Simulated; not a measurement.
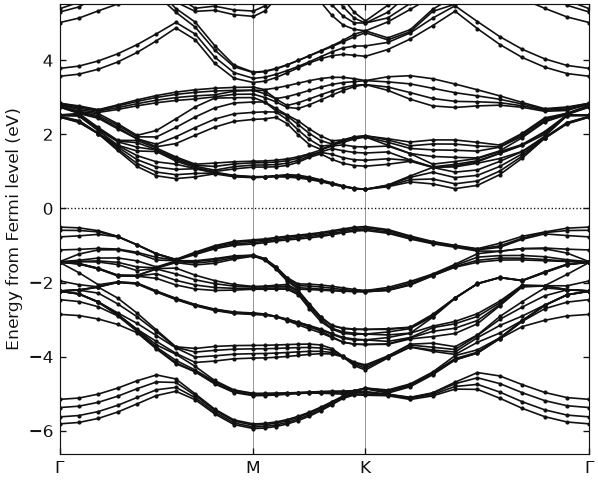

Band structure. Energies are counted from the Fermi level.

Input of the run:

```yaml
crystal:
  lattice:
    - [3.5613831954, 0.0, 0.0]
    - [-1.7806915977, 3.0842483198, 0.0]
    - [0.0, 0.0, 38.99026814]
  atoms:
    - { symbol: Te, position: [0.3333333333, 0.6666666667, 0.32822317] }
    - { symbol: Te, position: [0.3333333333, 0.6666666667, 0.95181809] }
    - { symbol: Te, position: [0.6666666667, 0.3333333333, 0.14008092] }
    - { symbol: Te, position: [0.6666666667, 0.3333333333, 0.76363067] }
    - { symbol: Te, position: [0.6666666667, 0.3333333333, 0.04818191] }
    - { symbol: Te, position: [0.6666666667, 0.3333333333, 0.67177683] }
    - { symbol: Te, position: [0.3333333333, 0.6666666667, 0.23636933] }
    - { symbol: Te, position: [0.3333333333, 0.6666666667, 0.85991908] }
    - { symbol: Mo, position: [0.6666666667, 0.3333333333, 0.282338] }
    - { symbol: Mo, position: [0.6666666667, 0.3333333333, 0.90585884] }
    - { symbol: Mo, position: [0.3333333333, 0.6666666667, 0.09414116] }
    - { symbol: Mo, position: [0.3333333333, 0.6666666667, 0.717662] }
hamiltonian:
  xc: rpbe
  pseudopotentials: { kind: paw }
kpoints:
  mp_grid: { grid: [9, 9, 1] }
  band_path:
    path:
      - [[0.0, 0.0, 0.0], [0.5, 0.0, 0.0], [0.3333333333, 0.3333333333, 0.0], [0.0, 0.0, 0.0], [0.0, 0.0, 0.5], [0.5, 0.0, 0.5], [0.3333333333, 0.3333333333, 0.5], [0.0, 0.0, 0.5]]
      - [[0.5, 0.0, 0.5], [0.5, 0.0, 0.0]]
      - [[0.3333333333, 0.3333333333, 0.0], [0.3333333333, 0.3333333333, 0.5]]
    npoints: 10
scf:
  occupations: { method: fermi_dirac, width: 0.05 }
  n_extra_bands: 30
output:
  forces: true
  stress: true
  eigenvalues: true
  fatbands: false
  write_density: true
  write_potential: true
  elf: true
  volumetric_format: npy
```

System: a slab of MoTe₂, 12 atoms in the cell.

Computed with an electronic-structure code: RPBE, built-in PAW, no spin polarisation, no spin-orbit coupling, 9×9×1 k mesh, 420 eV cutoff.

> Read off the fundamental gap and say whether it is direct.

The material is gapped. The gap along this path is 1.00 eV and direct: both edges lie at K. At Γ the top valence band lies only 0.02 eV lower.

> How many bands meet at the valence-band top?

The top valence level at K is a single band, not degenerate (spin aside). The next level lies only 0.03 eV lower.

> How much do the top valence band and the lowest conduction band disperse along the path?

The top valence band spans 0.9 eV and the lowest conduction band 2.0 eV.

Spin-orbit coupling is left out, which matters for Te and Mo. The PAW data sets were made with another functional. The spacing between the layers, which shifts such gaps, was taken as given. LDA, GGA and most meta-GGA functionals understate gaps.

The RPBE band structure behind this (12 atoms in its input) needed 47 s (wall time) on 4 threads of Arm Neoverse V2, with a peak memory of 2.9 GiB. Command: `dft run input.yaml --threads 4 --pin off --max-ram 11264MiB --backend cpu --events-out ev --progress --plain --runs-dir out`. The host was shared, and the program was a development build.
